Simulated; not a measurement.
# Run report: AlAs, single-point calculation

AlAs (slab, 4 atoms in the cell), computed with DFT PBE, scalar-relativistic, plane waves, PAW, PAW set soft_1, no spin polarisation.

The structure derives from an entry of the Crystallography Open Database. Figures and captions count atoms from 1; the log counts them from 0 in places.

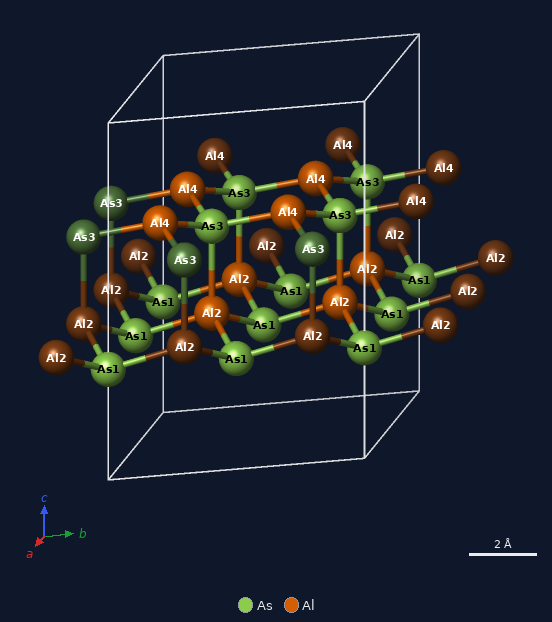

Figure 1. The structure as given in the input (ball-and-stick view of the 2 × 2 repeat of the cell, with the vacuum cut short, seen slightly off an axis; neighbours outside the cell are drawn fainter; atoms are numbered from 1 in the order of the input). An atom can appear more than once, as a periodic image. Near neighbours in the periodic cell (some may lie outside the picture): As has 3 Al at 2.48 Å; Al has 4 As at 2.48 to 2.70 Å; As has 4 Al at 2.40 to 2.70 Å; Al has 3 As at 2.40 Å.

Input file
```yaml
crystal:
  lattice:
    - [4.0498608248, 0.0, 0.0]
    - [-2.0249304124, 3.5072823561, 0.0]
    - [0.0, 0.0, 19.5833432333]
  atoms:
    - { symbol: As, position: [0.0, 0.0, 0.2042552159] }
    - { symbol: Al, position: [0.3333333333, 0.6666666667, 0.2464683544] }
    - { symbol: As, position: [0.3333333333, 0.6666666667, 0.3841117641] }
    - { symbol: Al, position: [0.6666666667, 0.3333333333, 0.4127662543] }
basis:
  ecutwfc: 420
kpoints:
  mp_grid: { grid: [9, 9, 1] }
hamiltonian:
  xc: pbe
  pseudopotentials: { kind: paw, paw: { folder: soft_1 } }
scf:
  occupations: { method: gaussian, width: 0.05 }
output:
  forces: true
  eigenvalues: true
  write_density: true
  write_potential: true
  elf: true
  volumetric_format: npy
efield:
  axis: 3
  dipole_correction: true
  ramp_width: 0.04
```

Hardware: 1 thread of Arm Neoverse V1, 24 GiB of memory available, shared host.

Launched with:
```bash
dft run input.yaml --threads 1 --pin off --max-ram 3072MiB --backend cpu --events-out ev --progress --plain --runs-dir out
```

The program's output
```
Engine: dft, aarch64-unknown-linux-gnu
Pseudopotentials: kind: paw
Pseudopotential: As, paw, valence charge 15, recommended cutoff 420 eV (normal), [file]
Pseudopotential: Al, paw, valence charge 3, recommended cutoff 420 eV (normal), [file]
Functional definition: PBE
  parameter kappa = 0.804
  parameter beta = 0.06672455060314922
  exchange = pbe_x(kappa = kappa, mu = beta*pi^2/3)
  correlation = pbe_c(beta = beta)
Crystal: 4 atoms, lattice volume = 278.162 Å³
Basis set: ecut = 420 eV, 5465 PW (Γ), exchange–correlation on 60×60×270 points (8 copies of the dense FFT grid, shifted against one another)
Bands: 22, of which v1, the nominal top of the filled ones, is band 18 counted from 1 (17 counted from 0)
Symmetry: 6 space group operations
Space group: P3m1 (ITA 156), of the structure as read, at distance tolerance 6.5e-5 Å
k-points: 12 of 81 (time reversal used)
Non-local potential: As, projectors of the file, l = 0: 2, l = 1: 2, l = 2: 3, l = 3: 1
Non-local potential: Al, projectors of the file, l = 0: 2, l = 1: 2, l = 2: 1
PAW form: soft (Blöchl's): semilocal exchange-correlation on the pseudo side does not see the compensation charge
PAW one-centre angular grid: As, 590 points (default); XC on 64 Gauss nodes
PAW one-centre angular grid: Al, 110 points (default); XC on 64 Gauss nodes
Initial density: superposition of atomic densities (neutral atoms: chi_scale 0, normalization atom)
Initial wavefunctions: pseudopotential atomic-orbital guess
Functional: x = pbe(κ = 0.804, μ = 0.2195149727645171), c = pbe(β = 0.06672455060314922)
SCF iter   1: F=—  HF=-10788.588032 eV  |F-HF|=—  |Δ(HF+E_count)|=         —  Δρ=2.36e-2  dr2=5.96e0  ethr=3.10e-3  p=0.000 e·Å  D=7.43e-8 V/Å  ΔV_dip=-0.00 eV  dr2_dipole=1.67e0  V_vac-E_F(+/−)=5.95/5.95 eV  ⟨swp⟩=7.3  Hψ=1419  notcnv=0
efield: sawtooth ramp at fractional position 0.7885 (placed from the atoms, in the widest stretch of the axis that holds none; the zero of the levels goes with the place), width 0.0400; the density the first Hamiltonian is built on has a dipole p = 0.000 e·Å; the dipole correction subtracts the counter field D = 7.43e-8 V/Å, which shifts the + side's vacuum level by -0.00 eV against the − side's; the planar-averaged density in the ramp window peaks in size at 3.8e-7 e/Å³
preconditioner: auto → Resta (q_TF=auto, 1.940 Å⁻¹)  ε∞=2.2  [insulator: Δε(μ)=2.003 eV  Ē_g=8.005 eV  σ=0.050 eV  W_gap=1.00  n_scr=42 (ndim 8)  ℏωp=8.9 eV  f_vac=0.580  D(μ)=0.00/eV (n_scr^D=0)  ε∞_Penn≈2.2  vacuum switching on, ρ_ref=4.6e-3 e/Å³]
SCF iter   2: F=—  HF=-10790.710829 eV  |F-HF|=—  |Δ(HF+E_count)|=    2.12e0  Δρ=3.53e-2  dr2=7.32e1  ethr=3.10e-3  p=0.529 e·Å  D=3.44e-1 V/Å  ΔV_dip=-6.74 eV  dr2_dipole=3.25e1  V_vac-E_F(+/−)=1.26/8.00 eV  ⟨swp⟩=5.3  Hψ=616  notcnv=0  recentre
preconditioner: auto → LDOS  [metal: Δε(μ)=0.041 eV  Ē_g=6.651 eV  σ=0.050 eV  W_gap=0.44  n_scr=42 (ndim 8)  ℏωp=8.8 eV  f_vac=0.584  D(μ)=5.45/eV (n_scr^D=28)  β→1.0]
SCF iter   3: F=—  HF=-10788.233583 eV  |F-HF|=—  |Δ(HF+E_count)|=    2.48e0  Δρ=1.90e-2  dr2=4.30e0  ethr=3.10e-3  p=0.027 e·Å  D=1.77e-2 V/Å  ΔV_dip=-0.35 eV  dr2_dipole=1.29e0  V_vac-E_F(+/−)=5.53/5.88 eV  ⟨swp⟩=4.0  Hψ=556  notcnv=0  defer=1
SCF iter   4: F=—  HF=-10787.704135 eV  |F-HF|=—  |Δ(HF+E_count)|=   5.29e-1  Δρ=1.29e-2  dr2=1.62e0  ethr=3.10e-3  p=0.129 e·Å  D=8.39e-2 V/Å  ΔV_dip=-1.64 eV  dr2_dipole=4.21e-1  V_vac-E_F(+/−)=4.34/5.98 eV  ⟨swp⟩=2.8  Hψ=414  notcnv=0
SCF iter   5: F=—  HF=-10787.802293 eV  |F-HF|=—  |Δ(HF+E_count)|=   9.82e-2  Δρ=1.36e-2  dr2=8.68e0  ethr=3.10e-3  p=0.303 e·Å  D=1.97e-1 V/Å  ΔV_dip=-3.86 eV  dr2_dipole=3.77e0  V_vac-E_F(+/−)=2.10/5.97 eV  ⟨swp⟩=3.8  Hψ=606  notcnv=0  recentre
SCF iter   6: F=—  HF=-10787.450389 eV  |F-HF|=—  |Δ(HF+E_count)|=   3.52e-1  Δρ=2.04e-3  dr2=2.25e-1  ethr=3.10e-3  p=0.220 e·Å  D=1.43e-1 V/Å  ΔV_dip=-2.80 eV  dr2_dipole=9.64e-2  V_vac-E_F(+/−)=2.82/5.61 eV  ⟨swp⟩=1.9  Hψ=372  notcnv=0
SCF iter   7: F=—  HF=-10787.443291 eV  |F-HF|=—  |Δ(HF+E_count)|=   7.10e-3  Δρ=1.15e-3  dr2=6.91e-2  ethr=6.26e-4  p=0.213 e·Å  D=1.38e-1 V/Å  ΔV_dip=-2.71 eV  dr2_dipole=3.04e-2  V_vac-E_F(+/−)=2.87/5.57 eV  ⟨swp⟩=1.8  Hψ=280  notcnv=0  defer=1
SCF iter   8: F=—  HF=-10787.440319 eV  |F-HF|=—  |Δ(HF+E_count)|=   2.97e-3  Δρ=5.76e-4  dr2=1.72e-2  ethr=1.92e-4  p=0.206 e·Å  D=1.34e-1 V/Å  ΔV_dip=-2.62 eV  dr2_dipole=7.59e-3  V_vac-E_F(+/−)=2.92/5.53 eV  ⟨swp⟩=1.4  Hψ=268  notcnv=0  defer=1
SCF iter   9: F=—  HF=-10787.439277 eV  |F-HF|=—  |Δ(HF+E_count)|=   1.04e-3  Δρ=2.63e-4  dr2=3.43e-3  ethr=4.79e-5  p=0.201 e·Å  D=1.30e-1 V/Å  ΔV_dip=-2.56 eV  dr2_dipole=1.54e-3  V_vac-E_F(+/−)=2.97/5.52 eV  ⟨swp⟩=1.1  Hψ=264  notcnv=0  defer=1
SCF iter  10: F=—  HF=-10787.439039 eV  |F-HF|=—  |Δ(HF+E_count)|=   2.38e-4  Δρ=9.06e-5  dr2=3.85e-4  ethr=9.52e-6  p=0.198 e·Å  D=1.29e-1 V/Å  ΔV_dip=-2.52 eV  dr2_dipole=1.61e-4  V_vac-E_F(+/−)=3.00/5.51 eV  ⟨swp⟩=1.0  Hψ=263  notcnv=0  defer=1
SCF iter  11: F=—  HF=-10787.439013 eV  |F-HF|=—  |Δ(HF+E_count)|=   2.60e-5  Δρ=4.19e-5  dr2=7.26e-5  ethr=1.07e-6  p=0.197 e·Å  D=1.28e-1 V/Å  ΔV_dip=-2.51 eV  dr2_dipole=3.21e-5  V_vac-E_F(+/−)=3.01/5.51 eV  ⟨swp⟩=1.4  Hψ=268  notcnv=0  defer=1
SCF iter  12: F=—  HF=-10787.439021 eV  |F-HF|=—  |Δ(HF+E_count)|=   7.32e-6  Δρ=6.12e-6  dr2=6.19e-7  ethr=2.02e-7  p=0.196 e·Å  D=1.28e-1 V/Å  ΔV_dip=-2.50 eV  dr2_dipole=2.26e-7  V_vac-E_F(+/−)=3.01/5.51 eV  ⟨swp⟩=1.9  Hψ=293  notcnv=0  defer=1
SCF iter  13: F=-10787.439021 eV  HF=-10787.439021 eV  |F-HF|=1.48e-8  |Δ(HF+E_count)|=   6.45e-8  Δρ=1.82e-6  dr2=2.35e-8  ethr=2.78e-10  p=0.196 e·Å  D=1.28e-1 V/Å  ΔV_dip=-2.50 eV  dr2_dipole=2.38e-9  V_vac-E_F(+/−)=3.01/5.51 eV  ⟨swp⟩=11.8  Hψ=2221  notcnv=0
SCF 1 converged in 13 iterations: F = -10787.439021 eV  dr2 = 2.35e-8
  greatest PAW one-centre occupation: 0.999 electrons in one spin orbital (limit 2), on the As atom at site 0 (counted from 0), in its partial waves of l = 2
```

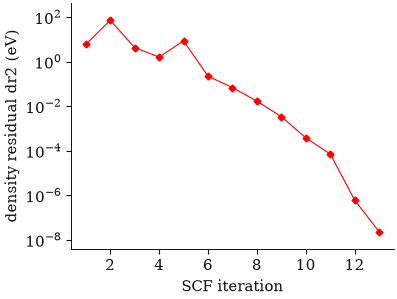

Figure 2. Convergence of the self-consistent field: density residual dr2 against the SCF iteration. The residual falls unevenly and jumps up by a factor of two or more 2 times on the way down.

```
SCF converged after 13 iterations
Free energy (F): -10787.439021 eV
Harris-Foulkes:  -10787.439021 eV  (|F-HF|=1.48e-8)
Internal energy: -10787.438985 eV  (E = F + TS)
E sigma→0 (E₀):  -10787.439003 eV
Entropy (-TS):   -0.000035 eV (-0.009 meV/atom)
Fermi energy:    -0.607831 eV
Dipole field:    D = 0.127584 V/Å  (p = 0.196125 e·Å, saw-weighted, corrected)
Work function:   Φ+ = 3.0127 eV   Φ− = 5.5112 eV
Levels:          The Fermi level and band energies are counted from a zero that moves with the ramp; work functions are not
--- Per-component energies (eV) ---
  E_band       = -808.530230
  E_kinetic    = 236.046268
  E_local      = -17300.960858  (includes V_loc(G=0)·N_el)
  E_nonlocal   = -766.151582
  E_hartree    = 8727.646312
  E_xc         = -213.388251
  E_vxc        = -201.963750  (∫ρ·V_xc dr)
  E_paw        = -4965.648782  (= ΣΔE_a)
  E_vpaw       = -231.579763  (= ΣTr[D̂ρ^β])
  E_aug_tail   = -0.000014  (compensation charges beyond the density's cutoff)
  E_efield     = 0.012511  (sawtooth field / dipole correction)
  E_vefield    = 0.782521  (∫n·V_field dr)
  E_ewald      = 3495.005411
  E_smearing   = -0.000035  (= −TS)
  E_closure    = -0.000000  (closes the sum)
  Σ components = -10787.439021   (vs F -10787.439021, Δ=0.00e0)
--- Forces (eV/Å), atoms counted from 1 ---
  atom   1  As     0.00000000    -0.00000000     0.72217995
  atom   2  Al    -0.00000000     0.00000000    -0.72077611
  atom   3  As     0.00000000    -0.00000000     0.00870266
  atom   4  Al     0.00000000     0.00000000    -0.01006549
  max |Σ_I F_I| component: 4.10e-5 eV/Å
--- Band table (eV; the first three rows and the last of 12) ---
  k-point 0: bands = ["-36.7608", "-36.7554", "-36.7554", "-36.7476", "-36.7476", "-34.9118", "-34.9043", "-34.9043", "-34.8846", "-34.8846", "-13.4438", "-11.2239", "-5.6265", "-2.9844", "-2.9844", "-2.4827", "-0.7038", "-0.7038", "-0.3019", "0.5296", "1.8866", "2.3611"]
  k-point 1: bands = ["-36.7607", "-36.7555", "-36.7553", "-36.7477", "-36.7476", "-34.9117", "-34.9044", "-34.9043", "-34.8846", "-34.8844", "-13.3488", "-11.1294", "-5.5703", "-3.9177", "-3.1538", "-2.3023", "-1.4927", "-0.8745", "0.1170", "0.8564", "2.2302", "2.4138"]
  k-point 2: bands = ["-36.7605", "-36.7555", "-36.7551", "-36.7477", "-36.7475", "-34.9115", "-34.9045", "-34.9043", "-34.8846", "-34.8841", "-13.0836", "-10.8661", "-5.7196", "-4.9806", "-3.5156", "-3.0223", "-1.7314", "-1.2416", "0.1165", "0.8296", "2.4056", "2.9576"]
  k-point 11: bands = ["-36.7599", "-36.7553", "-36.7549", "-36.7476", "-36.7476", "-34.9110", "-34.9046", "-34.9045", "-34.8840", "-34.8838", "-12.2201", "-10.0199", "-7.3085", "-5.6100", "-5.5409", "-3.4975", "-3.1939", "-1.0615", "-0.5119", "2.3202", "2.4214", "3.3440"]
```

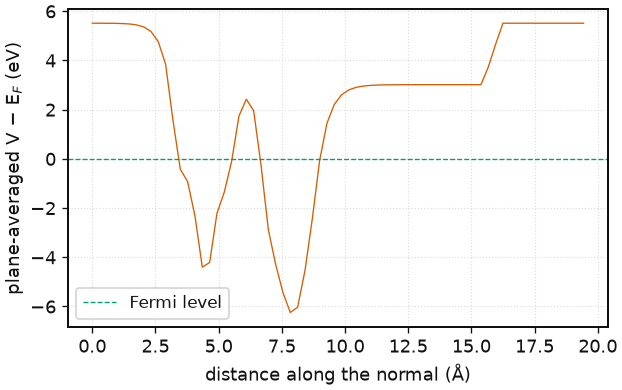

Figure 3. Plane average of the electrostatic potential energy of an electron across the cell, from the Fermi level. The vacuum level lies 3.01 eV above the Fermi level on the upper side and 5.51 eV on the lower.

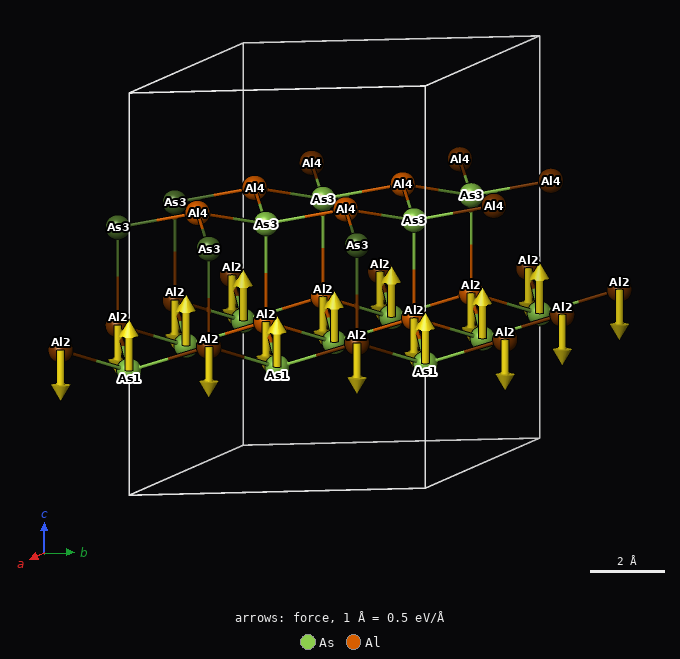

Figure 4. Forces on the atoms as yellow arrows (ball-and-stick view of the 2 × 2 repeat of the cell, with the vacuum cut short, seen slightly off an axis; neighbours outside the cell are drawn fainter; atoms are numbered from 1 in the order of the input); the smallest are left out. The largest act on As1 (0.72 eV/Å); Al2 (0.72 eV/Å). The geometry is not a stationary point of this energy.

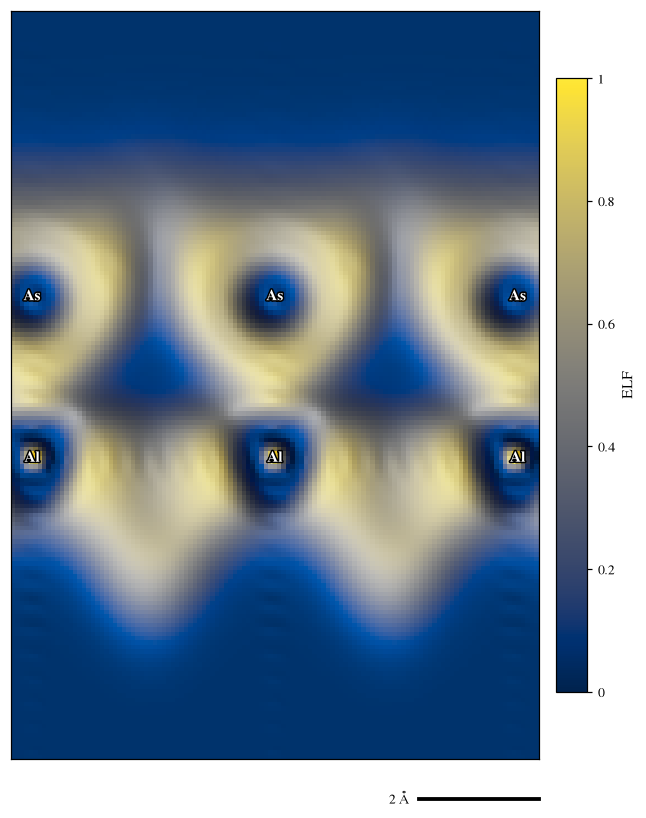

Figure 5. Electron localisation function on the (010) plane of the calculation cell, a cut from vacuum to vacuum. The section cuts through Al and As sites. In a PAW calculation such maps are meaningful between the atoms, not at the nuclei.

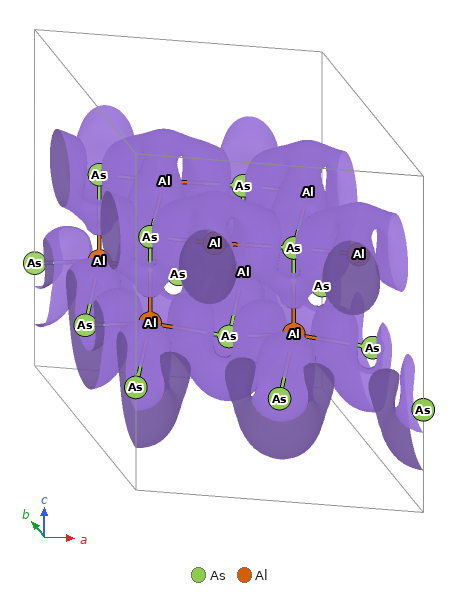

Figure 6. Isosurface of the ELF at 0.65 (purple), seen at an oblique angle. Core shells and regions of very low density are left out. Sticks mark near contacts. Along the contacts the grid gives the following. Al–As (2.40 Å): the ELF peaks at about 0.90 between the atoms, which marks localised, shared-pair bonding. Al–As (2.48 Å): the ELF peaks at about 0.90 between the atoms, as expected for localised, shared-pair bonding.

Key numbers

| quantity | value |
| --- | --- |
| outcome | converged |
| electrons treated | 36 |
| free energy | −10787.4390 eV |
| vacuum level above the Fermi level, top face | 3.01 eV |
| vacuum level above the Fermi level, bottom face | 5.51 eV |
| Fermi energy | −0.608 eV |
| gap on the k-point mesh | 0.19 eV |
| vacuum level above the Fermi level (upper face) | 3.01 eV |
| largest force (length of the vector) | 0.722 eV/Å |
| wall time | 11 s |
| peak memory | 0.42 GiB |
